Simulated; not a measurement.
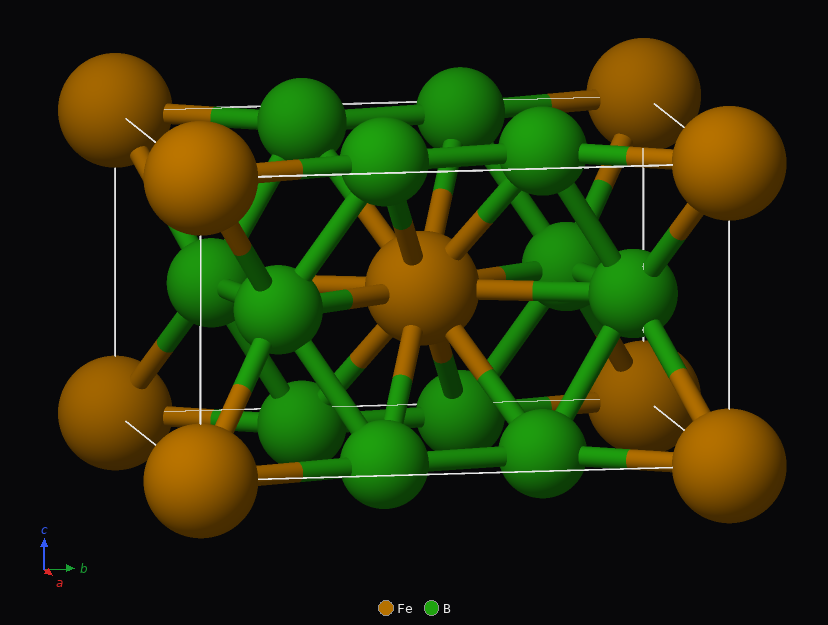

Drawn in the ball-and-stick manner and seen slightly off an axis. The frame is the conventional unit cell; atoms at its boundary are shown with their periodic copies.

Treated as bonds: B–B up to 1.95 Å, B–Fe up to 2.58 Å (cut-off distances).

**Formula?**

FeB₄. The cell holds 2 Fe, 8 B, counting shared atoms by their share.

**Which of the Bravais lattices applies?**

Primitive orthorhombic.

**State the space group and its number.**

Pnnm (No. 58), with Fe on 2a, B on 4g and B on 4g.

The structure comes from a structure as deposited in the Crystallography Open Database. Earlier steps of the study, as a rule a relaxation of our own, may have changed the cell and positions, so they can lie some per cent off the listed ones. The program was used for an electronic-structure calculation on it.

Run time: a run of the PBE single point behind this (10 atoms in its input) took 10 s of wall time on one thread of Arm Neoverse V1, with a peak memory of 0.4 GiB. The host was shared, and the program was a development build.
